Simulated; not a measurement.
GeSe: geometry relaxation (part 2 of 3)

GeSe (Fm-3m, 2 atoms in the cell); DFT, PBE, dispersion d3bj, plane waves, PAW, no spin polarisation; cutoff 420 eV, 12×12×12 k-mesh, Gaussian smearing of 0.01 eV. The structure derives from a Materials Project entry. Some settings of this run were made unusual or wrong on purpose.

Geometry of the input (Å; fractional positions):
```
0.0000  2.7925  2.7925
2.7925  0.0000  2.7925
2.7925  2.7925  0.0000
Ge 0.0000  0.0000  0.0000
Se 0.5000  0.5000  0.5000
```

## What the program printed, continued
```
SCF iter   1: F=—  HF=-9765.182998 eV  |F-HF|=—  |Δ(HF+E_count)|=         —  Δρ=1.11e-5  dr2=1.07e-7  ethr=3.60e-10  ⟨swp⟩=2.0  Hψ=7281  notcnv=0
preconditioner: auto → Resta (q_TF=auto, 2.564 Å⁻¹)  ε∞=2.6  [insulator: Δε(μ)=0.195 eV  Ē_g=19.644 eV  σ=0.010 eV  W_gap=1.00  n_scr=14 (ndim 1)  ℏωp=25.2 eV  f_vac=0.008  D(μ)=0.00/eV (n_scr^D=0)  ε∞_Penn≈2.6]
SCF iter   2: F=—  HF=-9765.183006 eV  |F-HF|=—  |Δ(HF+E_count)|=   7.85e-6  Δρ=1.10e-5  dr2=1.05e-7  ethr=3.57e-10  ⟨swp⟩=1.0  Hψ=1368  notcnv=0
SCF iter   3: F=—  HF=-9765.183006 eV  |F-HF|=—  |Δ(HF+E_count)|=  4.62e-10  Δρ=1.09e-5  dr2=1.04e-7  ethr=3.50e-10  ⟨swp⟩=1.0  Hψ=1368  notcnv=0
SCF iter   4: F=—  HF=-9765.183006 eV  |F-HF|=—  |Δ(HF+E_count)|=  4.58e-10  Δρ=1.08e-5  dr2=1.02e-7  ethr=3.45e-10  ⟨swp⟩=1.0  Hψ=1368  notcnv=0
SCF iter   5: F=—  HF=-9765.183006 eV  |F-HF|=—  |Δ(HF+E_count)|=  4.49e-10  Δρ=1.07e-5  dr2=1.01e-7  ethr=3.40e-10  ⟨swp⟩=1.0  Hψ=1368  notcnv=0
SCF iter   6: F=—  HF=-9765.183006 eV  |F-HF|=—  |Δ(HF+E_count)|=  4.46e-10  Δρ=1.06e-5  dr2=9.92e-8  ethr=3.35e-10  ⟨swp⟩=1.0  Hψ=1368  notcnv=0
SCF iter   7: F=—  HF=-9765.183006 eV  |F-HF|=—  |Δ(HF+E_count)|=  4.37e-10  Δρ=1.06e-5  dr2=9.78e-8  ethr=3.31e-10  ⟨swp⟩=1.0  Hψ=1368  notcnv=0
SCF iter   8: F=—  HF=-9765.183006 eV  |F-HF|=—  |Δ(HF+E_count)|=  4.29e-10  Δρ=1.05e-5  dr2=9.64e-8  ethr=3.26e-10  ⟨swp⟩=1.0  Hψ=1368  notcnv=0
SCF iter   9: F=—  HF=-9765.183006 eV  |F-HF|=—  |Δ(HF+E_count)|=  4.22e-10  Δρ=1.04e-5  dr2=9.50e-8  ethr=3.21e-10  ⟨swp⟩=1.0  Hψ=1368  notcnv=0
SCF iter  10: F=—  HF=-9765.183006 eV  |F-HF|=—  |Δ(HF+E_count)|=  4.17e-10  Δρ=1.03e-5  dr2=9.36e-8  ethr=3.17e-10  ⟨swp⟩=1.0  Hψ=1368  notcnv=0
SCF iter  11: F=—  HF=-9765.183006 eV  |F-HF|=—  |Δ(HF+E_count)|=  4.09e-10  Δρ=1.03e-5  dr2=9.23e-8  ethr=3.12e-10  ⟨swp⟩=1.0  Hψ=1368  notcnv=0
SCF iter  12: F=—  HF=-9765.183006 eV  |F-HF|=—  |Δ(HF+E_count)|=  4.04e-10  Δρ=1.02e-5  dr2=9.10e-8  ethr=3.08e-10  ⟨swp⟩=1.0  Hψ=1368  notcnv=0
SCF iter  13: F=—  HF=-9765.183006 eV  |F-HF|=—  |Δ(HF+E_count)|=  3.93e-10  Δρ=1.01e-5  dr2=8.97e-8  ethr=3.03e-10  ⟨swp⟩=1.0  Hψ=1368  notcnv=0
SCF iter  14: F=—  HF=-9765.183006 eV  |F-HF|=—  |Δ(HF+E_count)|=  3.91e-10  Δρ=1.01e-5  dr2=8.84e-8  ethr=2.99e-10  ⟨swp⟩=1.0  Hψ=1368  notcnv=0
SCF iter  15: F=—  HF=-9765.183006 eV  |F-HF|=—  |Δ(HF+E_count)|=  3.82e-10  Δρ=9.99e-6  dr2=8.72e-8  ethr=2.95e-10  ⟨swp⟩=1.0  Hψ=1368  notcnv=0
SCF iter  16: F=—  HF=-9765.183006 eV  |F-HF|=—  |Δ(HF+E_count)|=  3.77e-10  Δρ=9.91e-6  dr2=8.59e-8  ethr=2.91e-10  ⟨swp⟩=1.0  Hψ=1368  notcnv=0
SCF iter  17: F=—  HF=-9765.183006 eV  |F-HF|=—  |Δ(HF+E_count)|=  3.71e-10  Δρ=9.84e-6  dr2=8.47e-8  ethr=2.86e-10  ⟨swp⟩=1.0  Hψ=1368  notcnv=0
SCF iter  18: F=—  HF=-9765.183006 eV  |F-HF|=—  |Δ(HF+E_count)|=  3.62e-10  Δρ=9.78e-6  dr2=8.35e-8  ethr=2.82e-10  ⟨swp⟩=1.0  Hψ=1368  notcnv=0
SCF iter  19: F=—  HF=-9765.183006 eV  |F-HF|=—  |Δ(HF+E_count)|=  3.62e-10  Δρ=9.71e-6  dr2=8.24e-8  ethr=2.78e-10  ⟨swp⟩=1.0  Hψ=1368  notcnv=0
SCF iter  20: F=—  HF=-9765.183006 eV  |F-HF|=—  |Δ(HF+E_count)|=  3.51e-10  Δρ=9.64e-6  dr2=8.12e-8  ethr=2.75e-10  ⟨swp⟩=1.0  Hψ=1368  notcnv=0
SCF iter  21: F=—  HF=-9765.183006 eV  |F-HF|=—  |Δ(HF+E_count)|=  3.46e-10  Δρ=9.57e-6  dr2=8.01e-8  ethr=2.71e-10  ⟨swp⟩=1.0  Hψ=1368  notcnv=0
SCF iter  22: F=—  HF=-9765.183006 eV  |F-HF|=—  |Δ(HF+E_count)|=  3.44e-10  Δρ=9.50e-6  dr2=7.89e-8  ethr=2.67e-10  ⟨swp⟩=1.0  Hψ=1368  notcnv=0
SCF iter  23: F=—  HF=-9765.183006 eV  |F-HF|=—  |Δ(HF+E_count)|=  3.38e-10  Δρ=9.44e-6  dr2=7.78e-8  ethr=2.63e-10  ⟨swp⟩=1.0  Hψ=1368  notcnv=0
SCF iter  24: F=—  HF=-9765.183006 eV  |F-HF|=—  |Δ(HF+E_count)|=  3.27e-10  Δρ=9.37e-6  dr2=7.67e-8  ethr=2.59e-10  ⟨swp⟩=1.0  Hψ=1368  notcnv=0
SCF iter  25: F=—  HF=-9765.183006 eV  |F-HF|=—  |Δ(HF+E_count)|=  3.26e-10  Δρ=9.31e-6  dr2=7.57e-8  ethr=2.56e-10  ⟨swp⟩=1.0  Hψ=1368  notcnv=0
SCF iter  26: F=—  HF=-9765.183006 eV  |F-HF|=—  |Δ(HF+E_count)|=  3.22e-10  Δρ=9.24e-6  dr2=7.46e-8  ethr=2.52e-10  ⟨swp⟩=1.0  Hψ=1368  notcnv=0
SCF iter  27: F=—  HF=-9765.183006 eV  |F-HF|=—  |Δ(HF+E_count)|=  3.13e-10  Δρ=9.18e-6  dr2=7.36e-8  ethr=2.49e-10  ⟨swp⟩=1.0  Hψ=1368  notcnv=0
SCF iter  28: F=—  HF=-9765.183006 eV  |F-HF|=—  |Δ(HF+E_count)|=  3.09e-10  Δρ=9.11e-6  dr2=7.25e-8  ethr=2.45e-10  ⟨swp⟩=1.0  Hψ=1368  notcnv=0
SCF iter  29: F=—  HF=-9765.183006 eV  |F-HF|=—  |Δ(HF+E_count)|=  3.06e-10  Δρ=9.05e-6  dr2=7.15e-8  ethr=2.42e-10  ⟨swp⟩=1.0  Hψ=1368  notcnv=0
SCF iter  30: F=—  HF=-9765.183006 eV  |F-HF|=—  |Δ(HF+E_count)|=  3.02e-10  Δρ=8.99e-6  dr2=7.05e-8  ethr=2.38e-10  ⟨swp⟩=1.0  Hψ=1368  notcnv=0
SCF iter  31: F=—  HF=-9765.183006 eV  |F-HF|=—  |Δ(HF+E_count)|=  2.95e-10  Δρ=8.93e-6  dr2=6.95e-8  ethr=2.35e-10  ⟨swp⟩=1.0  Hψ=3024  notcnv=0
Mixer restart at iter 31: flushing history
iteration 31: the SCF's residuals had fallen too slowly under its mixing. It goes on by minimising its free energy, and can end on another state than longer mixing would; under `scf.algorithm: density_mixing` no SCF does so, but by `scf.convergence.dm_fallback`
SCF iter  32: F=—  HF=-9765.183006 eV  |F-HF|=—  |Δ(HF+E_count)|=   1.66e-8  Δρ=2.56e-6  dr2=3.96e-9  ethr=2.32e-10  ⟨swp⟩=1.0  Hψ=8082  notcnv=0
SCF iter  33: F=-9765.183006 eV  HF=-9765.183006 eV  |F-HF|=1.62e-10  |Δ(HF+E_count)|=   2.35e-9  Δρ=3.87e-7  dr2=7.97e-11  ethr=1.53e-12  ⟨swp⟩=3.0  Hψ=5326  notcnv=0
SCF iter  34: F=-9765.183006 eV  HF=-9765.183006 eV  |F-HF|=1.60e-10  |Δ(HF+E_count)|=  1.82e-12  Δρ=3.87e-7  dr2=7.96e-11  ethr=1.00e-12  ⟨swp⟩=2.4  Hψ=5150  notcnv=0
SCF 3 converged in 34 iterations: F = -9765.183006 eV  dr2 = 7.96e-11
relax step   3: F+E_penalty+E_count = -9765.18300627 eV  Δ(F+E_penalty+E_count) = +6.061e-7 eV  max|allowed force component| = 1.157e-29 eV/Å  Δτ_max = 0.0000 Å  P = -0.000 GPa  Ω = 43.535 Å³  energy of the carried Pulay correction = +1.896e-6 eV  (34 SCF iters, dr2 threshold 4.59e-10 eV, accepted)
Initial wavefunctions: pseudopotential atomic-orbital guess (no wavefunctions were taken with the density)
iter 1 solved again at ethr=5.78e-8 eV; its pass at ethr=3.10e-3 eV (dr2=1.73e-5 eV) is discarded
SCF iter   1: F=—  HF=-9765.182997 eV  |F-HF|=—  |Δ(HF+E_count)|=         —  Δρ=6.19e-7  dr2=1.08e-10  ethr=5.78e-8  ⟨swp⟩=3.0  Hψ=9945  notcnv=0
eigensolver tolerance schedule: the retry pair's looser diagonalisation over-reported the residual by 160325.09 of it (diagonalisation noise at an unbounded share of the residual, at the tolerance the schedule requests for it); recorded, not acted on — ethr = c·dr2/N_el stays at c = 1.0e-1
preconditioner: auto → Resta (q_TF=auto, 2.564 Å⁻¹)  ε∞=2.6  [insulator: Δε(μ)=0.195 eV  Ē_g=19.645 eV  σ=0.010 eV  W_gap=1.00  n_scr=14 (ndim 1)  ℏωp=25.2 eV  f_vac=0.008  D(μ)=0.00/eV (n_scr^D=0)  ε∞_Penn≈2.6]
SCF iter   2: F=—  HF=-9765.183003 eV  |F-HF|=—  |Δ(HF+E_count)|=   6.37e-6  Δρ=5.22e-7  dr2=9.74e-11  ethr=3.60e-13 (applied; sched 1.00e-12)  ⟨swp⟩=3.1  Hψ=3281  notcnv=0
SCF iter   3: F=—  HF=-9765.183003 eV  |F-HF|=—  |Δ(HF+E_count)|=  3.64e-12  Δρ=5.18e-7  dr2=9.60e-11  ethr=3.25e-13 (applied; sched 1.00e-12)  ⟨swp⟩=1.0  Hψ=1368  notcnv=0
SCF iter   4: F=—  HF=-9765.183003 eV  |F-HF|=—  |Δ(HF+E_count)|=  1.82e-12  Δρ=5.15e-7  dr2=9.47e-11  ethr=3.20e-13 (applied; sched 1.00e-12)  ⟨swp⟩=1.0  Hψ=1368  notcnv=0
SCF iter   5: F=—  HF=-9765.183003 eV  |F-HF|=—  |Δ(HF+E_count)|=    0.00e0  Δρ=5.12e-7  dr2=9.34e-11  ethr=3.16e-13 (applied; sched 1.00e-12)  ⟨swp⟩=1.0  Hψ=1368  notcnv=0
SCF iter   6: F=—  HF=-9765.183003 eV  |F-HF|=—  |Δ(HF+E_count)|=  3.64e-12  Δρ=5.09e-7  dr2=9.21e-11  ethr=3.11e-13 (applied; sched 1.00e-12)  ⟨swp⟩=1.0  Hψ=1368  notcnv=0
SCF iter   7: F=—  HF=-9765.183003 eV  |F-HF|=—  |Δ(HF+E_count)|=    0.00e0  Δρ=5.06e-7  dr2=9.09e-11  ethr=3.07e-13 (applied; sched 1.00e-12)  ⟨swp⟩=1.0  Hψ=1368  notcnv=0
SCF iter   8: F=—  HF=-9765.183003 eV  |F-HF|=—  |Δ(HF+E_count)|=  3.64e-12  Δρ=5.03e-7  dr2=8.96e-11  ethr=3.03e-13 (applied; sched 1.00e-12)  ⟨swp⟩=1.0  Hψ=1368  notcnv=0
SCF iter   9: F=—  HF=-9765.183003 eV  |F-HF|=—  |Δ(HF+E_count)|=  1.82e-12  Δρ=5.00e-7  dr2=8.84e-11  ethr=2.99e-13 (applied; sched 1.00e-12)  ⟨swp⟩=1.0  Hψ=1368  notcnv=0
SCF iter  10: F=—  HF=-9765.183003 eV  |F-HF|=—  |Δ(HF+E_count)|=    0.00e0  Δρ=4.97e-7  dr2=8.72e-11  ethr=2.95e-13 (applied; sched 1.00e-12)  ⟨swp⟩=1.0  Hψ=1368  notcnv=0
SCF iter  11: F=—  HF=-9765.183003 eV  |F-HF|=—  |Δ(HF+E_count)|=  1.82e-12  Δρ=4.94e-7  dr2=8.60e-11  ethr=2.91e-13 (applied; sched 1.00e-12)  ⟨swp⟩=1.0  Hψ=1368  notcnv=0
SCF iter  12: F=—  HF=-9765.183003 eV  |F-HF|=—  |Δ(HF+E_count)|=  1.82e-12  Δρ=4.91e-7  dr2=8.49e-11  ethr=2.87e-13 (applied; sched 1.00e-12)  ⟨swp⟩=1.0  Hψ=1368  notcnv=0
SCF iter  13: F=—  HF=-9765.183003 eV  |F-HF|=—  |Δ(HF+E_count)|=    0.00e0  Δρ=4.89e-7  dr2=8.37e-11  ethr=2.83e-13 (applied; sched 1.00e-12)  ⟨swp⟩=1.0  Hψ=1368  notcnv=0
SCF iter  14: F=—  HF=-9765.183003 eV  |F-HF|=—  |Δ(HF+E_count)|=  1.82e-12  Δρ=4.86e-7  dr2=8.26e-11  ethr=2.79e-13 (applied; sched 1.00e-12)  ⟨swp⟩=1.0  Hψ=1368  notcnv=0
SCF iter  15: F=—  HF=-9765.183003 eV  |F-HF|=—  |Δ(HF+E_count)|=  1.82e-12  Δρ=4.83e-7  dr2=8.15e-11  ethr=2.75e-13 (applied; sched 1.00e-12)  ⟨swp⟩=1.0  Hψ=1368  notcnv=0
SCF iter  16: F=—  HF=-9765.183003 eV  |F-HF|=—  |Δ(HF+E_count)|=  1.82e-12  Δρ=4.80e-7  dr2=8.03e-11  ethr=2.72e-13 (applied; sched 1.00e-12)  ⟨swp⟩=1.0  Hψ=1368  notcnv=0
SCF iter  17: F=—  HF=-9765.183003 eV  |F-HF|=—  |Δ(HF+E_count)|=  1.82e-12  Δρ=4.77e-7  dr2=7.93e-11  ethr=2.68e-13 (applied; sched 1.00e-12)  ⟨swp⟩=1.0  Hψ=1368  notcnv=0
SCF iter  18: F=—  HF=-9765.183003 eV  |F-HF|=—  |Δ(HF+E_count)|=  1.82e-12  Δρ=4.74e-7  dr2=7.82e-11  ethr=2.64e-13 (applied; sched 1.00e-12)  ⟨swp⟩=1.0  Hψ=1368  notcnv=0
SCF iter  19: F=—  HF=-9765.183003 eV  |F-HF|=—  |Δ(HF+E_count)|=    0.00e0  Δρ=4.71e-7  dr2=7.71e-11  ethr=2.61e-13 (applied; sched 1.00e-12)  ⟨swp⟩=1.0  Hψ=1368  notcnv=0
SCF iter  20: F=—  HF=-9765.183003 eV  |F-HF|=—  |Δ(HF+E_count)|=  1.82e-12  Δρ=4.69e-7  dr2=7.61e-11  ethr=2.57e-13 (applied; sched 1.00e-12)  ⟨swp⟩=1.0  Hψ=1368  notcnv=0
SCF iter  21: F=—  HF=-9765.183003 eV  |F-HF|=—  |Δ(HF+E_count)|=    0.00e0  Δρ=4.66e-7  dr2=7.51e-11  ethr=2.54e-13 (applied; sched 1.00e-12)  ⟨swp⟩=1.0  Hψ=1368  notcnv=0
SCF iter  22: F=—  HF=-9765.183003 eV  |F-HF|=—  |Δ(HF+E_count)|=  1.82e-12  Δρ=4.63e-7  dr2=7.41e-11  ethr=2.50e-13 (applied; sched 1.00e-12)  ⟨swp⟩=1.0  Hψ=1368  notcnv=0
SCF iter  23: F=—  HF=-9765.183003 eV  |F-HF|=—  |Δ(HF+E_count)|=  3.64e-12  Δρ=4.61e-7  dr2=7.31e-11  ethr=2.47e-13 (applied; sched 1.00e-12)  ⟨swp⟩=1.0  Hψ=1368  notcnv=0
SCF iter  24: F=—  HF=-9765.183003 eV  |F-HF|=—  |Δ(HF+E_count)|=  3.64e-12  Δρ=4.58e-7  dr2=7.21e-11  ethr=2.44e-13 (applied; sched 1.00e-12)  ⟨swp⟩=1.0  Hψ=1368  notcnv=0
SCF iter  25: F=—  HF=-9765.183003 eV  |F-HF|=—  |Δ(HF+E_count)|=  1.82e-12  Δρ=4.55e-7  dr2=7.11e-11  ethr=2.40e-13 (applied; sched 1.00e-12)  ⟨swp⟩=1.0  Hψ=1368  notcnv=0
SCF iter  26: F=—  HF=-9765.183003 eV  |F-HF|=—  |Δ(HF+E_count)|=    0.00e0  Δρ=4.53e-7  dr2=7.02e-11  ethr=2.37e-13 (applied; sched 1.00e-12)  ⟨swp⟩=1.0  Hψ=1368  notcnv=0
SCF iter  27: F=—  HF=-9765.183003 eV  |F-HF|=—  |Δ(HF+E_count)|=  1.82e-12  Δρ=4.50e-7  dr2=6.92e-11  ethr=2.34e-13 (applied; sched 1.00e-12)  ⟨swp⟩=1.0  Hψ=1368  notcnv=0
SCF iter  28: F=—  HF=-9765.183003 eV  |F-HF|=—  |Δ(HF+E_count)|=    0.00e0  Δρ=4.47e-7  dr2=6.83e-11  ethr=2.31e-13 (applied; sched 1.00e-12)  ⟨swp⟩=1.0  Hψ=1368  notcnv=0
SCF iter  29: F=—  HF=-9765.183003 eV  |F-HF|=—  |Δ(HF+E_count)|=  1.82e-12  Δρ=4.45e-7  dr2=6.74e-11  ethr=2.28e-13 (applied; sched 1.00e-12)  ⟨swp⟩=1.0  Hψ=1368  notcnv=0
SCF iter  30: F=—  HF=-9765.183003 eV  |F-HF|=—  |Δ(HF+E_count)|=  1.82e-12  Δρ=4.42e-7  dr2=6.65e-11  ethr=2.25e-13 (applied; sched 1.00e-12)  ⟨swp⟩=1.0  Hψ=1368  notcnv=0
SCF iter  31: F=—  HF=-9765.183003 eV  |F-HF|=—  |Δ(HF+E_count)|=    0.00e0  Δρ=4.39e-7  dr2=6.56e-11  ethr=1.00e-12  ⟨swp⟩=1.0  Hψ=3024  notcnv=0
Mixer restart at iter 31: flushing history
iteration 31: the SCF's residuals had fallen too slowly under its mixing. It goes on by minimising its free energy, and can end on another state than longer mixing would; under `scf.algorithm: density_mixing` no SCF does so, but by `scf.convergence.dm_fallback`
SCF iter  32: F=—  HF=-9765.183003 eV  |F-HF|=—  |Δ(HF+E_count)|=  1.27e-11  Δρ=1.09e-7  dr2=4.22e-12  ethr=1.00e-12  ⟨swp⟩=1.0  Hψ=8039  notcnv=0
SCF iter  33: F=-9765.183003 eV  HF=-9765.183003 eV  |F-HF|=1.82e-12  |Δ(HF+E_count)|=  5.46e-12  Δρ=6.79e-9  dr2=2.17e-14  ethr=1.00e-12  ⟨swp⟩=2.8  Hψ=5321  notcnv=0
SCF iter  34: F=-9765.183003 eV  HF=-9765.183003 eV  |F-HF|=0.00e0  |Δ(HF+E_count)|=    0.00e0  Δρ=5.27e-9  dr2=2.41e-14  ethr=1.00e-12  ⟨swp⟩=2.2  Hψ=5227  notcnv=0
SCF 4 converged in 34 iterations: F = -9765.183003 eV  dr2 = 2.41e-14
relax step   4: F+E_penalty+E_count = -9765.18300331 eV  Δ(F+E_penalty+E_count) = +2.962e-6 eV  max|allowed force component| = 1.604e-29 eV/Å  Δτ_max = 0.0000 Å  P = +0.000 GPa  Ω = 43.535 Å³  stress off target by 1.12e-4 GPa  SCF on the basis re-selected at this cell (its energy is not comparable with the rows above)  (34 SCF iters)
```

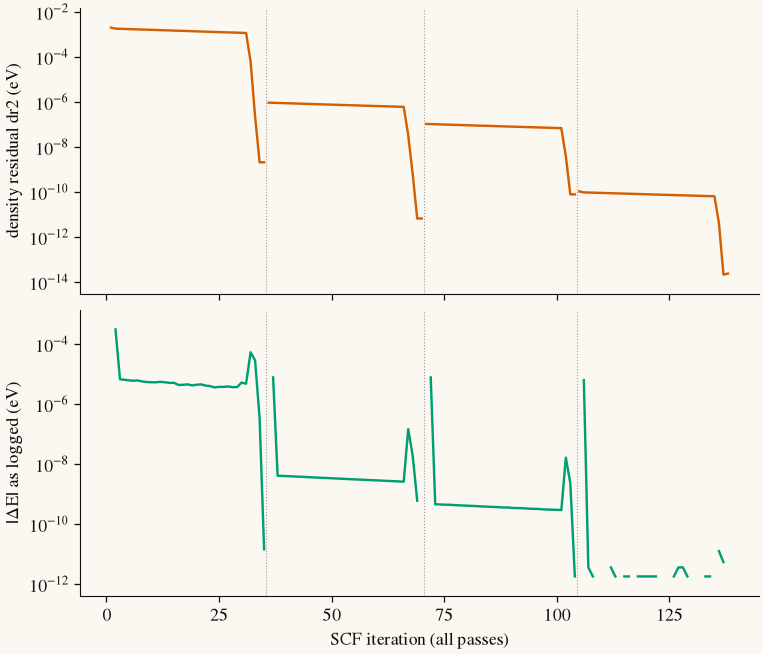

Fig. 1: Convergence of the self-consistent field: density residual dr2 and size of the energy change against the SCF iteration. The dotted lines part the SCF passes of the relaxation: geometry steps, rejected trials and re-solves on a re-selected basis. The passes take 35, 35, 34 and 34 iterations.

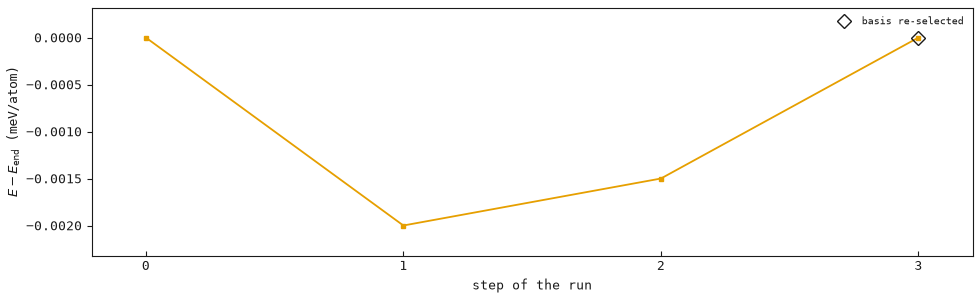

Fig. 2: Progress of the relaxation, step by step (the first geometry is step 0 here and step 1 in the log). The atoms keep their places (all moves are under 0.005 Å). The lattice vectors keep their values. The space group stays Fm-3m (No. 225). Over 2 geometry steps the energy falls by next to nothing (0.0 meV per atom). All forces vanish by symmetry, so only the cell relaxes. The pressure goes from −0.03 to 0.00 GPa. A last SCF at the same geometry on a re-selected plane-wave basis shifts the energy by +0.0 meV per atom.

```
basis re-selected at this cell: Δ(F+E_penalty+E_count) = +2.962e-6 eV, ΔP = +0.000 GPa vs the last step (what re-selecting the basis moved, of the pressure what is left beyond the Pulay correction that the steps carried, after the strain that the cell walked since its last selection, with what the two solves' SCF thresholds leave and, on support functions, any second-order correction that the steps lacked; it is no measure of the basis error at this ecutwfc). This SCF's stress stands 1.12e-4 GPa from its target on what of the cell is left free (relax.cell.stress_tol is 1.00e-2 GPa) and its largest allowed force component is 1.60e-29 eV/Å (relax.f_tol is 1.00e-3 eV/Å): within both
SCF converged after 34 iterations
Free energy (F): -9765.183003 eV
Harris-Foulkes:  -9765.183003 eV  (|F-HF|=0.00e0)
Internal energy: -9765.183003 eV  (E = F + TS)
E sigma→0 (E₀):  -9765.183003 eV
Fermi energy:    10.081802 eV
--- Per-component energies (eV) ---
  E_band       = -497.062050
  E_kinetic    = 227.973369
  E_local      = -4510.579143  (includes V_loc(G=0)·N_el)
  E_nonlocal   = -182.050053
  E_hartree    = 2106.922045
  E_xc         = -179.894073
  E_vxc        = -162.709091  (∫ρ·V_xc dr)
  E_paw        = -3925.500707  (= ΣΔE_a)
  E_vpaw       = -83.540945  (= ΣTr[D̂ρ^β])
  E_aug_tail   = -0.000277  (compensation charges beyond the density's cutoff)
  E_ewald      = -3301.347121
  E_disp       = -0.707043  (pairwise vdW)
  E_smearing   = -0.000000  (= −TS)
  E_closure    = 0.000000  (closes the sum)
  Σ components = -9765.183003   (vs F -9765.183003, Δ=0.00e0)
--- Forces (eV/Å), atoms counted from 1 ---
  atom   1  Ge     0.00000000     0.00000000    -0.00000000
  atom   2  Se     0.00000000    -0.00000000     0.00000000
  max |Σ_I F_I| component: 5.47e-29 eV/Å
--- Stress (GPa, compression-positive) ---
        0.000112      -0.000000      -0.000000
       -0.000000       0.000112      -0.000000
       -0.000000      -0.000000       0.000112
  P = ⅓ Tr σ = 0.0001 GPa (0.001 kbar)
--- Band table (eV; the first three rows and the last of 72) ---
  k-point 0: bands = ["-38.1640", "-38.1640", "-38.1623", "-38.1623", "-38.1623", "-15.1932", "-15.1932", "-15.1908", "-15.1908", "-15.1908", "-5.1070", "4.5497", "7.5848", "7.5848", "7.5848", "14.0971", "14.0971", "14.0971", "15.9154"]
  k-point 1: bands = ["-38.1640", "-38.1640", "-38.1623", "-38.1622", "-38.1622", "-15.1933", "-15.1933", "-15.1907", "-15.1905", "-15.1905", "-5.0361", "4.1582", "7.5880", "7.5880", "7.8551", "13.6758", "13.6758", "13.7091", "15.9111"]
```

Run time: the run behind this (2 atoms in its input) took 50 s of wall time on one thread of Intel Xeon Platinum 8259CL (Skylake/Cascade Lake), with a peak memory of 0.5 GiB. Launch command: `dft run input.yaml --threads 1 --pin off --max-ram 3072MiB --backend cpu --events-out ev --progress --plain --runs-dir out`. The host was shared, so the time is rough. The program was a development build.
